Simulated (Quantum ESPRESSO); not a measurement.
**Projected density-of-states run of CoO (part 2 of 2)**

The same run, continued: CoO (R3m, 2 atoms in the cell); Kohn-Sham DFT of a periodic cell, PBEsol, DFT+U, GBRV 1.5 PBEsol, spin-polarised (Quantum ESPRESSO 7.5); cutoff 761.92 eV, 4×4×4 k-mesh, fermi-dirac of 0.05 eV, collinear spins. The structure derives from a Materials Project entry.

Geometry of the input (Å; fractional positions):
```
1.6022  0.9250  2.5665
-1.6022  0.9250  2.5665
0.0000  -1.8501  2.5665
Co 0.9990  0.9990  0.9990
O  0.7510  0.7510  0.7510
```

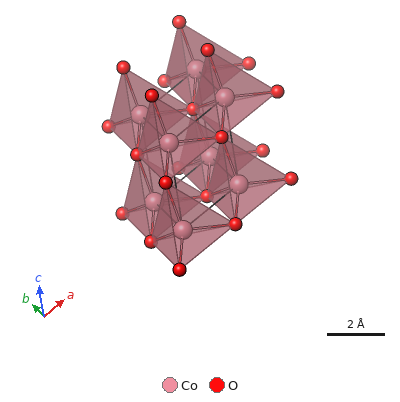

*The structure as given in the input (polyhedral view of the cell of the calculation, seen slightly off an axis; polyhedra are completed across the faces of the cell). An atom can appear more than once, as a periodic image.*

**Log, continued**
```
     =================== HUBBARD OCCUPATIONS ===================
     ------------------------ ATOM    1 ------------------------
     Tr[ns(  1)] (up, down, total) =   4.96003  2.27403  7.23406
     Atomic magnetic moment for atom   1 =   2.68600
     SPIN  1
     eigenvalues:
       0.987  0.989  0.989  0.997  0.997
     eigenvectors (columns):
       1.000 -0.000  0.000 -0.000  0.000
       0.000  0.187 -0.523 -0.756 -0.346
       0.000  0.523  0.187 -0.346  0.756
      -0.000 -0.783 -0.279 -0.231  0.505
      -0.000 -0.279  0.783 -0.505 -0.231
     occupation matrix ns (before diag.):
       0.987  0.000  0.000  0.000  0.000
       0.000  0.995  0.000 -0.000  0.004
       0.000  0.000  0.995  0.004  0.000
       0.000 -0.000  0.004  0.992 -0.000
       0.000  0.004  0.000 -0.000  0.992
     SPIN  2
     eigenvalues:
       0.099  0.099  0.106  0.985  0.985
     eigenvectors (columns):
       0.000 -0.000  1.000 -0.000 -0.000
       0.113  0.580 -0.000 -0.693  0.412
       0.580 -0.113 -0.000 -0.412 -0.693
      -0.792  0.154  0.000 -0.302 -0.508
      -0.154 -0.792  0.000 -0.508  0.302
     occupation matrix ns (before diag.):
       0.106  0.000  0.000  0.000  0.000
       0.000  0.675  0.000 -0.000  0.423
       0.000  0.000  0.675  0.423 -0.000
       0.000 -0.000  0.423  0.408 -0.000
       0.000  0.423 -0.000 -0.000  0.408

     Number of occupied Hubbard levels =    7.2341

 ------ SPIN UP ------------

          k = 0.0000 0.0000 0.0000 (  1079 PWs)   bands (ev):

   -85.8619 -49.2970 -49.2291 -49.2291  -8.5524   3.0846   3.1385   3.1385
     5.6994   5.6994  10.3311  10.3311  10.4306  10.8783  24.6122  24.6122
    25.1914  30.4996  30.4996  30.6212  31.0122

          k = 0.0000-0.3814 0.1375 (  1085 PWs)   bands (ev):

   -85.8612 -49.3002 -49.2381 -49.2306  -8.2563   3.1033   3.3522   3.3700
     5.6504   5.6545   8.0856   9.9293   9.9819  13.4726  20.9104  24.6917
    25.0945  28.5076  29.5815  29.9449  36.5273

          k =-0.0000 0.7627-0.2749 (  1088 PWs)   bands (ev):

   -85.8606 -49.3038 -49.2466 -49.2321  -7.9632   3.5439   3.5498   3.8734
     5.7534   5.7551   5.7910   9.4495   9.4577  16.4001  17.7753  24.0663
    24.4121  28.0144  31.8689  32.2926  36.1448

          k =-0.3303-0.1907 0.2749 (  1083 PWs)   bands (ev):

   -85.8608 -49.3040 -49.2367 -49.2333  -8.1568   2.8561   3.6208   3.6816
     5.2453   5.8520   8.7732   9.1292   9.2494  13.8276  22.3458  23.4468
    24.3476  24.6725  34.0033  34.1787  35.3439

          k =-0.3303 0.9534-0.1375 (  1091 PWs)   bands (ev):

   -85.8601 -49.3074 -49.2433 -49.2370  -7.8669   3.2786   3.9591   4.2191
     5.5371   5.8114   6.2851   8.4344   8.7309  16.4672  19.4605  21.8464
    24.6764  26.7123  34.0424  34.2800  35.3935

          k =-0.3303 0.5721 0.0000 (  1095 PWs)   bands (ev):

   -85.8604 -49.3033 -49.2436 -49.2358  -7.9630   3.4674   3.6889   3.7052
     5.5043   5.7366   7.0727   8.1503   9.5410  16.1028  19.9879  21.0504
    25.0772  29.7019  30.0751  34.3648  35.1719

          k = 0.6606 0.3814-0.5498 (  1100 PWs)   bands (ev):

   -85.8598 -49.3113 -49.2438 -49.2375  -7.7814   2.9884   4.4482   4.5896
     5.0118   6.0067   7.4500   7.5685   7.7903  15.5595  20.8748  21.6725
    24.9020  25.2026  32.3529  35.7213  38.8653

          k = 0.0000 0.0000 0.4124 (  1089 PWs)   bands (ev):

   -85.8611 -49.3084 -49.2311 -49.2311  -8.2381   3.0587   3.4340   3.4340
     5.6180   5.6180   8.1529   9.8658   9.8658  13.5025  21.1825  24.6557
    24.6557  28.2854  29.5965  29.5965  36.9685

          k =-0.0000 1.1441 0.0000 (  1094 PWs)   bands (ev):

   -85.8603 -49.3117 -49.2401 -49.2326  -7.9457   3.5364   3.7023   3.7715
     5.4575   5.7097   7.0642   8.0808   9.4734  16.1920  19.9210  21.1224
    24.7540  29.7539  29.7957  34.2585  35.3203

          k =-0.0000 0.7627 0.1375 (  1086 PWs)   bands (ev):

   -85.8601 -49.3070 -49.2459 -49.2348  -7.8668   3.3113   4.0035   4.1115
     5.5572   5.8040   6.3570   8.4413   8.6485  16.4295  19.6389  21.7907
    24.3792  27.0079  34.1411  34.3607  35.4671

          k = 0.9908 0.5721-0.4124 (  1095 PWs)   bands (ev):

   -85.8600 -49.3155 -49.2387 -49.2353  -7.8505   3.3533   4.0795   4.1895
     5.4937   5.7879   6.2950   8.4144   8.5583  16.5286  19.5266  21.7800
    24.3461  26.8360  33.9443  33.9975  35.5243

          k = 0.9908 0.1907-0.2749 (  1096 PWs)   bands (ev):

   -85.8597 -49.3109 -49.2429 -49.2390  -7.7690   3.4608   4.2382   4.7108
     5.2447   5.9845   6.6134   6.7314   8.4038  17.3908  20.7984  21.0691
    21.9968  29.2604  31.3989  34.8222  35.7049

          k =-0.0000 0.0000-0.8248 (  1092 PWs)   bands (ev):

   -85.8604 -49.3199 -49.2330 -49.2330  -7.9302   3.6648   3.6648   3.9568
     5.6827   5.7211   5.7211   9.3008   9.3008  16.3543  18.0550  23.9679
    23.9679  27.7378  31.9257  31.9257  36.7037

 ------ SPIN DOWN ----------

          k = 0.0000 0.0000 0.0000 (  1079 PWs)   bands (ev):

   -82.3596 -45.8859 -45.8663 -45.8663  -8.1902   6.7316   6.7898   6.7898
     7.8838   7.8838  11.6198  15.2907  15.2907  15.3624  25.2118  25.2118
    25.7980  31.2854  31.5551  31.5551  31.8868

          k = 0.0000-0.3814 0.1375 (  1085 PWs)   bands (ev):

   -82.3586 -45.8907 -45.8764 -45.8681  -7.8220   5.4510   6.4860   6.5044
     8.2457   8.3016  13.6450  14.8115  14.9399  15.0005  21.5779  25.4949
    25.8948  29.4373  30.3059  30.6552  37.2795

          k =-0.0000 0.7627-0.2749 (  1088 PWs)   bands (ev):

   -82.3575 -45.8989 -45.8830 -45.8699  -7.4249   4.5758   6.2010   6.2600
     8.7080   8.7990  13.2122  14.4933  14.5176  17.0547  18.9254  25.0131
    25.3346  28.8359  32.4959  32.9308  36.9365

          k =-0.3303-0.1907 0.2749 (  1083 PWs)   bands (ev):

   -82.3583 -45.8951 -45.8749 -45.8714  -7.6972   4.9402   6.7769   6.7937
     8.0729   8.2003  14.1147  14.6173  14.6528  14.7735  23.2121  24.3789
    25.0342  25.3669  34.6888  34.7236  36.2413

          k =-0.3303 0.9534-0.1375 (  1091 PWs)   bands (ev):

   -82.3573 -45.9007 -45.8816 -45.8755  -7.3123   4.5406   6.0651   6.4944
     8.5601   8.9032  12.5515  14.1170  14.2323  17.8200  20.3879  22.7627
    25.5117  27.4642  34.6701  34.9115  36.1563

          k =-0.3303 0.5721 0.0000 (  1095 PWs)   bands (ev):

   -82.3577 -45.8941 -45.8839 -45.8737  -7.4469   5.0499   5.8218   6.3002
     8.6335   8.7157  12.9986  14.2381  14.5279  17.2335  20.8059  21.9855
    26.0662  30.4294  30.7225  35.2044  35.8523

          k = 0.6606 0.3814-0.5498 (  1100 PWs)   bands (ev):

   -82.3571 -45.9057 -45.8819 -45.8765  -7.1800   3.8735   6.8387   6.8443
     8.2673   9.0962  11.7673  13.9334  13.9641  17.6589  21.5965  22.5172
    25.6830  25.9933  33.0740  36.0815  39.5076

          k = 0.0000 0.0000 0.4124 (  1089 PWs)   bands (ev):

   -82.3585 -45.8999 -45.8686 -45.8686  -7.8000   5.4410   6.4783   6.4783
     8.3238   8.3238  13.5065  14.8963  14.8963  14.9734  21.8602  25.4518
    25.4518  29.2109  30.3334  30.3334  37.7229

          k =-0.0000 1.1441 0.0000 (  1094 PWs)   bands (ev):

   -82.3576 -45.9043 -45.8790 -45.8705  -7.4237   5.0178   5.8844   6.2429
     8.7117   8.7403  12.8865  14.2143  14.4606  17.3570  20.7904  22.0143
    25.7453  30.3602  30.5933  35.0836  35.9781

          k =-0.0000 0.7627 0.1375 (  1086 PWs)   bands (ev):

   -82.3573 -45.8982 -45.8865 -45.8732  -7.3135   4.5753   6.0576   6.4567
     8.6124   8.8607  12.5331  14.1543  14.2028  17.7471  20.5950  22.7046
    25.2131  27.7675  34.7798  34.9502  36.2583

          k = 0.9908 0.5721-0.4124 (  1095 PWs)   bands (ev):

   -82.3572 -45.9089 -45.8774 -45.8737  -7.2896   4.5536   6.0678   6.4451
     8.6470   8.9507  12.4194  14.0967  14.1516  17.8821  20.5227  22.6655
    25.1761  27.6060  34.5911  34.6347  36.2608

          k = 0.9908 0.1907-0.2749 (  1096 PWs)   bands (ev):

   -82.3570 -45.9034 -45.8827 -45.8779  -7.1843   4.6786   5.5568   6.6777
     8.5575   9.2217  11.7894  13.8737  14.0027  19.3025  21.5451  21.9082
    22.7163  30.2706  31.9138  35.3699  36.2153

          k =-0.0000 0.0000-0.8248 (  1092 PWs)   bands (ev):

   -82.3572 -45.9140 -45.8710 -45.8710  -7.3798   4.6173   6.1789   6.1789
     8.8690   8.8690  13.0102  14.3910  14.3910  17.0052  19.3041  24.8985
    24.8985  28.5530  32.5768  32.5768  37.5266

     the Fermi energy is    10.6606 ev

!    total energy              =    -330.33064473 Ry
     estimated scf accuracy    <          6.0E-11 Ry
     smearing contrib. (-TS)   =      -0.00000831 Ry
     internal energy E=F+TS    =    -330.33063642 Ry

     The total energy is F=E-TS. E is the sum of the following terms:
     one-electron contribution =    -214.97389533 Ry
     hartree contribution      =     118.51624420 Ry
     xc contribution           =     -39.63077267 Ry
     ewald contribution        =    -194.30872876 Ry
     Hubbard energy            =       0.06651613 Ry

     total magnetization       =     3.00 Bohr mag/cell
     absolute magnetization    =     3.01 Bohr mag/cell

     convergence has been achieved in  19 iterations

     Forces acting on atoms (cartesian axes, Ry/au):

     atom    1 type  1   force =    -0.00000000   -0.00000000    0.01738602
     atom    2 type  2   force =     0.00000000    0.00000000   -0.01738602

     Total force =     0.024588     Total SCF correction =     0.000002

     Computing stress (Cartesian axis) and pressure

          total   stress  (Ry/bohr**3)                   (kbar)     P=      109.42
   0.00056555   0.00000000   0.00000000           83.20        0.00        0.00
  -0.00000000   0.00056555  -0.00000000           -0.00       83.20       -0.00
  -0.00000000   0.00000000   0.00110040           -0.00        0.00      161.87

=------------------------------------------------------------------------------=
   JOB DONE.
=------------------------------------------------------------------------------=
```

**File pp_density.out**
```
This program is part of the open-source Quantum ESPRESSO suite
     for quantum simulation of materials; please cite
         "P. Giannozzi et al., J. Phys.:Condens. Matter 21 395502 (2009);
         "P. Giannozzi et al., J. Phys.:Condens. Matter 29 465901 (2017);
         "P. Giannozzi et al., J. Chem. Phys. 152 154105 (2020);
          URL
     in publications or presentations arising from this work. More details at

     ./tmp/pwscf.save/

     IMPORTANT: XC functional enforced from input :
     Exchange-correlation= PBESOL
                           (   1   4  10   8   0   0   0)
     Any further DFT definition will be discarded
     Please, verify this is what you really want

     G-vector sticks info
     --------------------
     sticks:   dense  smooth     PW     G-vecs:    dense   smooth      PW
     Sum        1119     559    177                24669     8735    1555

     Using Slab Decomposition

     Check: negative core charge=   -0.000023

     Calling punch_plot, plot_num =   0
     Writing data to file  density.dat
     Reading data from file  density.dat

     Writing data to be plotted to file density.cube
     Plot Type: 3D                     Output format: Gaussian cube

=------------------------------------------------------------------------------=
   JOB DONE.
=------------------------------------------------------------------------------=
```

**File pp_potential.out**
```
This program is part of the open-source Quantum ESPRESSO suite
     for quantum simulation of materials; please cite
         "P. Giannozzi et al., J. Phys.:Condens. Matter 21 395502 (2009);
         "P. Giannozzi et al., J. Phys.:Condens. Matter 29 465901 (2017);
         "P. Giannozzi et al., J. Chem. Phys. 152 154105 (2020);
          URL
     in publications or presentations arising from this work. More details at

     ./tmp/pwscf.save/

     IMPORTANT: XC functional enforced from input :
     Exchange-correlation= PBESOL
                           (   1   4  10   8   0   0   0)
     Any further DFT definition will be discarded
     Please, verify this is what you really want

     G-vector sticks info
     --------------------
     sticks:   dense  smooth     PW     G-vecs:    dense   smooth      PW
     Sum        1119     559    177                24669     8735    1555

     Using Slab Decomposition

     Check: negative core charge=   -0.000023

     Calling punch_plot, plot_num =  11
     Writing data to file  potential.dat
     Reading data from file  potential.dat

     Writing data to be plotted to file potential.cube
     Plot Type: 3D                     Output format: Gaussian cube

=------------------------------------------------------------------------------=
   JOB DONE.
=------------------------------------------------------------------------------=
```

**File pp_spin.out**
```
This program is part of the open-source Quantum ESPRESSO suite
     for quantum simulation of materials; please cite
         "P. Giannozzi et al., J. Phys.:Condens. Matter 21 395502 (2009);
         "P. Giannozzi et al., J. Phys.:Condens. Matter 29 465901 (2017);
         "P. Giannozzi et al., J. Chem. Phys. 152 154105 (2020);
          URL
     in publications or presentations arising from this work. More details at

     ./tmp/pwscf.save/

     IMPORTANT: XC functional enforced from input :
     Exchange-correlation= PBESOL
                           (   1   4  10   8   0   0   0)
     Any further DFT definition will be discarded
     Please, verify this is what you really want

     G-vector sticks info
     --------------------
     sticks:   dense  smooth     PW     G-vecs:    dense   smooth      PW
     Sum        1119     559    177                24669     8735    1555

     Using Slab Decomposition

     Check: negative core charge=   -0.000023

     Calling punch_plot, plot_num =   6
     Writing data to file  spin.dat
     Reading data from file  spin.dat

     Writing data to be plotted to file spin.cube
     Plot Type: 3D                     Output format: Gaussian cube

=------------------------------------------------------------------------------=
   JOB DONE.
=------------------------------------------------------------------------------=
```

**File projwfc.out**
```
This program is part of the open-source Quantum ESPRESSO suite
     for quantum simulation of materials; please cite
         "P. Giannozzi et al., J. Phys.:Condens. Matter 21 395502 (2009);
         "P. Giannozzi et al., J. Phys.:Condens. Matter 29 465901 (2017);
         "P. Giannozzi et al., J. Chem. Phys. 152 154105 (2020);
          URL
     in publications or presentations arising from this work. More details at

     ./tmp/pwscf.save/

     IMPORTANT: XC functional enforced from input :
     Exchange-correlation= PBESOL
                           (   1   4  10   8   0   0   0)
     Any further DFT definition will be discarded
     Please, verify this is what you really want

     G-vector sticks info
     --------------------
     sticks:   dense  smooth     PW     G-vecs:    dense   smooth      PW
     Sum        1119     559    185                24669     8735    1621

     Using Slab Decomposition

     Check: negative core charge=   -0.000023

     Optimized tetrahedron method (read from file)
     [opt_tetra]  Optimized tetrahedron method is used.

     Calling projwave ....
     Subspace diagonalization in iterative solution of the eigenvalue problem:
     a serial algorithm will be used

  Problem Sizes
  natomwfc =           17
  nbnd     =           21
  nkstot   =           64
  npwx     =         1109
  nkb      =           31

     Atomic states used for projection
     (read from pseudopotential files):

     state #   1: atom   1 (Co ), wfc  1 (l=0 m= 1)
     state #   2: atom   1 (Co ), wfc  2 (l=1 m= 1)
     state #   3: atom   1 (Co ), wfc  2 (l=1 m= 2)
     state #   4: atom   1 (Co ), wfc  2 (l=1 m= 3)
     state #   5: atom   1 (Co ), wfc  3 (l=2 m= 1)
     state #   6: atom   1 (Co ), wfc  3 (l=2 m= 2)
     state #   7: atom   1 (Co ), wfc  3 (l=2 m= 3)
     state #   8: atom   1 (Co ), wfc  3 (l=2 m= 4)
     state #   9: atom   1 (Co ), wfc  3 (l=2 m= 5)
     state #  10: atom   1 (Co ), wfc  4 (l=0 m= 1)
     state #  11: atom   1 (Co ), wfc  5 (l=1 m= 1)
     state #  12: atom   1 (Co ), wfc  5 (l=1 m= 2)
     state #  13: atom   1 (Co ), wfc  5 (l=1 m= 3)
     state #  14: atom   2 (O  ), wfc  1 (l=0 m= 1)
     state #  15: atom   2 (O  ), wfc  2 (l=1 m= 1)
     state #  16: atom   2 (O  ), wfc  2 (l=1 m= 2)
     state #  17: atom   2 (O  ), wfc  2 (l=1 m= 3)

[... projections at each k point ...]
Lowdin Charges:

     Atom #   1: total charge =  16.5950, s =  2.4081, p =  6.9537, d =  7.2332,
                 spin up      =   9.6962, s =  1.2151,
                 spin up      =   9.6962, p =  3.5217, pz=  1.1765, px=  1.1726, py=  1.1726,
                 spin up      =   9.6962, d =  4.9594, dz2=  0.9869, dxz=  0.9947, dyz=  0.9947, dx2-y2=  0.9915, dxy=  0.9915,
                 spin down    =   6.8988, s =  1.1930,
                 spin down    =   6.8988, p =  3.4320, pz=  1.1434, px=  1.1443, py=  1.1443,
                 spin down    =   6.8988, d =  2.2739, dz2=  0.1062, dxz=  0.6754, dyz=  0.6754, dx2-y2=  0.4084, dxy=  0.4084,
                 polarization =   2.7973, s =  0.0221, p =  0.0897, d =  2.6855,
     Atom #   2: total charge =   6.3760, s =  1.5656, p =  4.8103, d =  0.0000,
                 spin up      =   3.2924, s =  0.7931,
                 spin up      =   3.2924, p =  2.4993, pz=  0.8342, px=  0.8326, py=  0.8326,
                 spin up      =   3.2924, d =  0.0000, dz2=  0.0000, dxz=  0.0000, dyz=  0.0000, dx2-y2=  0.0000, dxy=  0.0000,
                 spin down    =   3.0836, s =  0.7725,
                 spin down    =   3.0836, p =  2.3111, pz=  0.7693, px=  0.7709, py=  0.7709,
                 spin down    =   3.0836, d =  0.0000, dz2=  0.0000, dxz=  0.0000, dyz=  0.0000, dx2-y2=  0.0000, dxy=  0.0000,
                 polarization =   0.2088, s =  0.0206, p =  0.1882, d =  0.0000,
     Spilling Parameter:   0.0013

=------------------------------------------------------------------------------=
   JOB DONE.
=------------------------------------------------------------------------------=
```

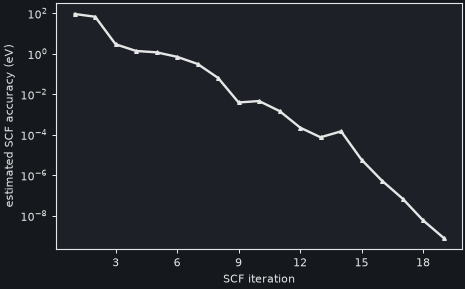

*Convergence of the self-consistent field: estimated SCF accuracy against the iteration.*

The field takes 19 iterations in all.

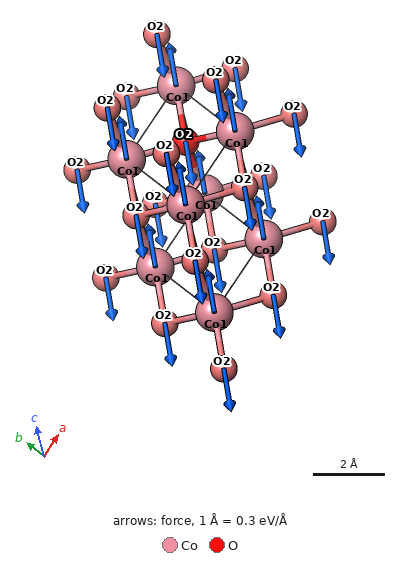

*Forces on the atoms as blue arrows (ball-and-stick view of the cell of the calculation, seen at an oblique angle; neighbours outside the cell are drawn fainter; atoms are numbered from 1 in the order of the input).*

The largest act on Co1 (0.45 eV/Å); O2 (0.45 eV/Å). The geometry is not a stationary point of this energy.

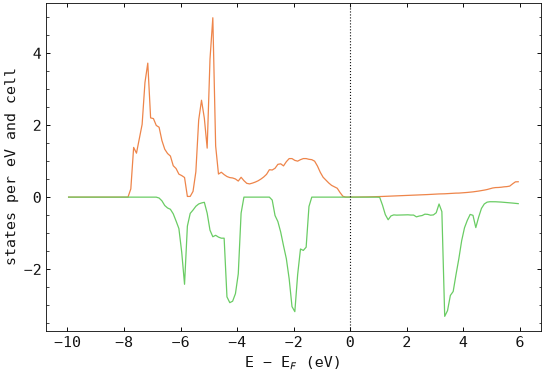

*Density of states from the levels on the mesh of the run, whose fine structure reflects that mesh, with energies from the Fermi level of the run (spin down drawn downwards).*

At the top of the window the curve may fall because the computed bands end.

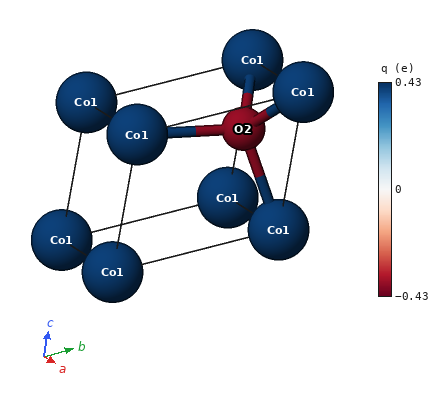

*Löwdin charges, as the colour of each atom (ball-and-stick view of the cell of the calculation, seen slightly off an axis; atoms are numbered from 1 in the order of the input).*

By element: Co +0.41 and O −0.38 e.

Run time: the Quantum ESPRESSO run behind this (2 atoms in its input) took 16 s of wall time on 2 MPI ranks of AMD EPYC 9R45 (Zen 5). The host was shared with other jobs.
